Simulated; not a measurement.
# Run report: Be, geometry relaxation (part 2 of 2)

Continued. System: Be (slab, 4 atoms in the cell). Method: DFT PBE, scalar-relativistic, plane waves, PAW, no spin polarisation; cutoff 420 eV, 15×15×1 k-mesh, Gaussian smearing of 0.1 eV. The structure derives from an entry of the Crystallography Open Database. The input holds or restrains some coordinates.

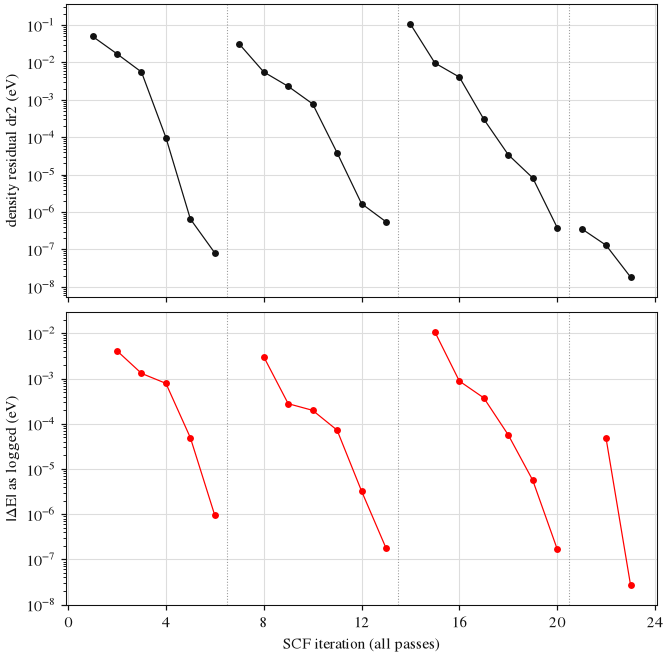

Figure 1. Convergence of the self-consistent field: density residual dr2 and size of the energy change against the SCF iteration. The dotted lines part the SCF passes of the relaxation: geometry steps, rejected trials and re-solves on a re-selected basis. The passes take 6, 7, 7 and 3 iterations.

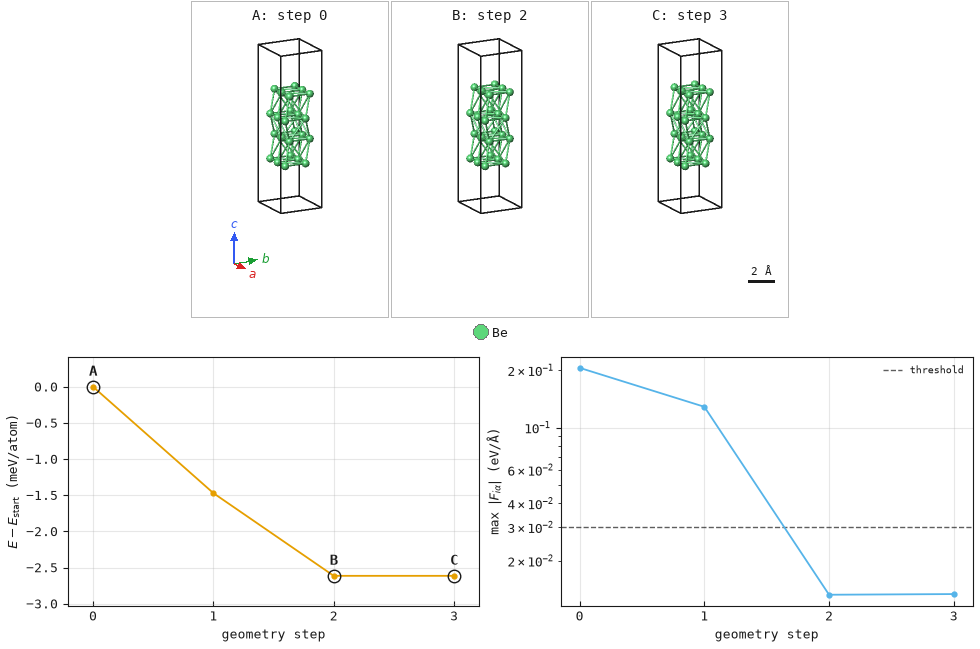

Figure 2. Frames of the restrained relaxation (ball-and-stick view of the 3 × 2 repeat of the cell, with the vacuum cut short, seen slightly off an axis) above the curves, on which the letters mark them (the first geometry is step 0 here and step 1 in the log).

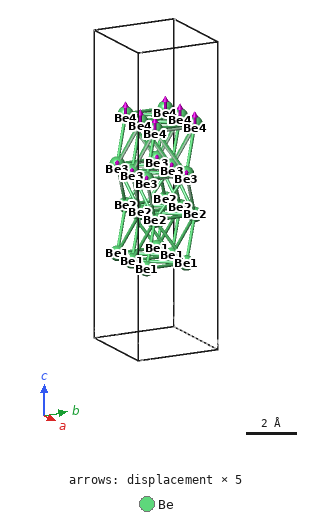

Figure 3. Start (faint) and end (solid) with the displacements as pink arrows, magnified 5 times (ball-and-stick view of the 3 × 2 repeat of the cell, with the vacuum cut short, seen slightly off an axis). The largest move is that of Be4, 0.13 Å. The cell stays as it was. Distances before and after: Be3–Be4 2.211 → 2.277 Å, Be2–Be3 2.211 → 2.246 Å. After 3 geometry steps the energy has fallen by 2.6 meV per atom. Largest force component left free by the constraints: 0.21 eV/Å at the start, 0.013 eV/Å at the end. (Atoms are counted from 1 in the order of the input.)

```
SCF converged after 3 iterations
Free energy (F): -370.049367 eV
Harris-Foulkes:  -370.049367 eV  (|F-HF|=6.05e-10)
Internal energy: -370.036533 eV  (E = F + TS)
E sigma→0 (E₀):  -370.042950 eV
Entropy (-TS):   -0.012834 eV (-3.209 meV/atom)
Fermi energy:    -0.596997 eV
Dipole field:    D = 0.001805 V/Å  (p = 0.000856 e·Å, saw-weighted, corrected)
Work function:   Φ+ = 5.3787 eV   Φ− = 5.4137 eV
Levels:          The Fermi level and band energies are counted from a zero that moves with the ramp; work functions are not
--- Per-component energies (eV) ---
  E_band       = -34.667361
  E_kinetic    = 78.599392
  E_local      = -1621.701106  (includes V_loc(G=0)·N_el)
  E_nonlocal   = 18.229181
  E_hartree    = 787.947427
  E_xc         = -76.703279
  E_vxc        = -80.028011  (∫ρ·V_xc dr)
  E_paw        = -238.213836  (= ΣΔE_a)
  E_vpaw       = -5.663276  (= ΣTr[D̂ρ^β])
  E_aug_tail   = -0.000003  (compensation charges beyond the density's cutoff)
  E_efield     = 0.000001  (sawtooth field / dipole correction)
  E_vefield    = -0.000612  (∫n·V_field dr)
  E_ewald      = 681.805690
  E_smearing   = -0.012834  (= −TS)
  E_closure    = -0.000000  (closes the sum)
  Σ components = -370.049367   (vs F -370.049367, Δ=0.00e0)
--- Forces (eV/Å), atoms counted from 1 ---
  atom   1  Be     0.00000000     0.00000000    -0.24621655
  atom   2  Be    -0.00000000     0.00000000     0.24945597
  atom   3  Be     0.00000000     0.00000000    -0.01338046
  atom   4  Be    -0.00000000    -0.00000000     0.01008049
  max |Σ_I F_I| component: 6.06e-5 eV/Å
--- Band table (eV; the first three rows and the last of 27) ---
  k-point 0: bands = ["-10.6204", "-9.2332", "-7.1290", "-3.7900", "-2.6793", "2.9566", "4.1513", "5.1536"]
  k-point 1: bands = ["-10.4913", "-9.1026", "-6.9941", "-3.6582", "-2.5176", "3.0591", "4.3146", "5.3063"]
  k-point 2: bands = ["-10.1042", "-8.7114", "-6.5918", "-3.2689", "-2.0335", "3.3541", "4.8000", "5.7659"]
  k-point 26: bands = ["-1.5916", "-0.8475", "-0.7451", "0.0111", "0.2741", "0.4089", "2.3515", "5.0124"]
--- Relaxed structure (4 steps of the walk, 4 accepted, 0 SCFs on fresh bases) ---
  F+E_penalty+E_count = -370.04936704 eV   max|allowed force component| = 1.338e-2 eV/Å
  atoms:
    - { symbol: Be, position: [0.6666666666666667, 0.33333333333333337, 0.36175309930000005] }
    - { symbol: Be, position: [0.3333333333333333, 0.6666666666666666, 0.4539176998] }
    - { symbol: Be, position: [0.6666666666666667, 0.33333333333333337, 0.548357374103349] }
    - { symbol: Be, position: [0.3333333333333333, 0.6666666666666666, 0.6447552087883528] }
```

Trajectory as extended XYZ (Å, eV, eV/Å), 4 frames, from step=1 to step=4
```
4
Lattice="2.2627 0.0000 0.0000 -1.1314 1.9596 0.0000 0.0000 0.0000 19.3502" Properties=species:S:1:pos:R:3:forces:R:3 step=1 energy=-370.03891
Be    1.1314    0.6532    7.0000    0.0000   0.0000  -0.2062
Be    0.0000    1.3064    8.7834    0.0000   0.0000   0.1161
Be    1.1314    0.6532   10.5668    0.0000   0.0000  -0.1161
Be    0.0000    1.3064   12.3502    0.0000   0.0000   0.2062
4
Lattice="2.2627 0.0000 0.0000 -1.1314 1.9596 0.0000 0.0000 0.0000 19.3502" Properties=species:S:1:pos:R:3:forces:R:3 step=2 energy=-370.04479
Be    1.1314    0.6532    7.0000    0.0000   0.0000  -0.2175
Be    0.0000    1.3064    8.7834    0.0000   0.0000   0.1522
Be    1.1314    0.6532   10.5792    0.0000   0.0000  -0.0634
Be    0.0000    1.3064   12.3921    0.0000   0.0000   0.1288
4
Lattice="2.2627 0.0000 0.0000 -1.1314 1.9596 0.0000 0.0000 0.0000 19.3502" Properties=species:S:1:pos:R:3:forces:R:3 step=3 energy=-370.04937
Be    1.1314    0.6532    7.0000    0.0000   0.0000  -0.2464
Be    0.0000    1.3064    8.7834    0.0000   0.0000   0.2493
Be    1.1314    0.6532   10.6108    0.0000   0.0000  -0.0133
Be    0.0000    1.3064   12.4762    0.0000   0.0000   0.0100
4
Lattice="2.2627 0.0000 0.0000 -1.1314 1.9596 0.0000 0.0000 0.0000 19.3502" Properties=species:S:1:pos:R:3:forces:R:3 step=4 energy=-370.04937
Be    1.1314    0.6532    7.0000    0.0000   0.0000  -0.2462
Be    0.0000    1.3064    8.7834    0.0000   0.0000   0.2495
Be    1.1314    0.6532   10.6108    0.0000   0.0000  -0.0134
Be    0.0000    1.3064   12.4762    0.0000   0.0000   0.0101
```

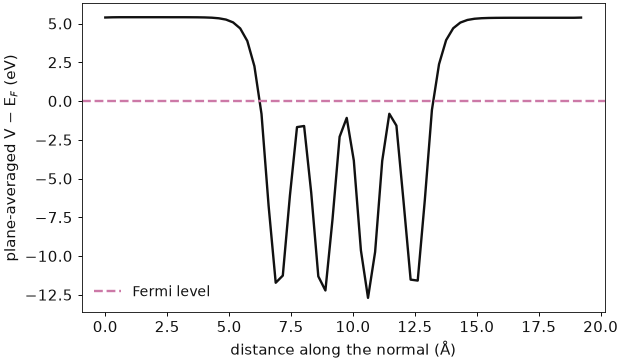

Figure 4. Plane average of the electrostatic potential energy of an electron across the cell, from the Fermi level. The vacuum level lies 5.38 eV above the Fermi level on the upper side and 5.41 eV on the lower.

The run was set up as follows.

Input file
```yaml
crystal:
  lattice:
    - [2.2627190707, 0.0, 0.0]
    - [-1.1313595353, 1.9595721968, 0.0]
    - [0.0, 0.0, 19.3502143114]
  atoms:
    - { symbol: Be, position: [0.6666666667, 0.3333333333, 0.3617530993] }
    - { symbol: Be, position: [0.3333333333, 0.6666666667, 0.4539176998] }
    - { symbol: Be, position: [0.6666666667, 0.3333333333, 0.5460823002] }
    - { symbol: Be, position: [0.3333333333, 0.6666666667, 0.6382469007] }
basis:
  ecutwfc: 420
kpoints:
  mp_grid: { grid: [15, 15, 1] }
hamiltonian:
  xc: pbe
scf:
  occupations: { method: gaussian, width: 0.1 }
output:
  forces: true
  eigenvalues: true
relax:
  adjacent_minimum: "off"
  f_tol: 0.03
  max_steps: 50
  constraints: [{ sites: [0, 1] }]
efield:
  axis: 3
  dipole_correction: true
  ramp_width: 0.04
```

Command:
```bash
dft run input.yaml --threads 4 --pin off --max-ram 12288MiB --backend cpu --events-out ev --progress --plain --runs-dir out
```

Key numbers

```json
{"quantity": "outcome", "value": "converged under the restraints of the input"}
{"quantity": "electrons treated", "value": "8"}
{"quantity": "free energy", "value": "−370.0494 eV"}
{"quantity": "work function, top face", "value": "5.38 eV"}
{"quantity": "work function, bottom face", "value": "5.41 eV"}
{"quantity": "Fermi energy", "value": "−0.597 eV"}
{"quantity": "gap on the k-point mesh", "value": "none (metallic)"}
{"quantity": "final volume", "value": "85.80 Å³"}
{"quantity": "work function (upper face)", "value": "5.38 eV"}
{"quantity": "largest force (length of the vector) at the end, held atoms and coordinates included", "value": "0.249 eV/Å"}
{"quantity": "hardware", "value": "4 threads of Arm Neoverse V1, 24 GiB of memory available, shared host"}
{"quantity": "wall time", "value": "3.3 s (CPU time 12 s)"}
{"quantity": "peak memory", "value": "0.37 GiB"}
```
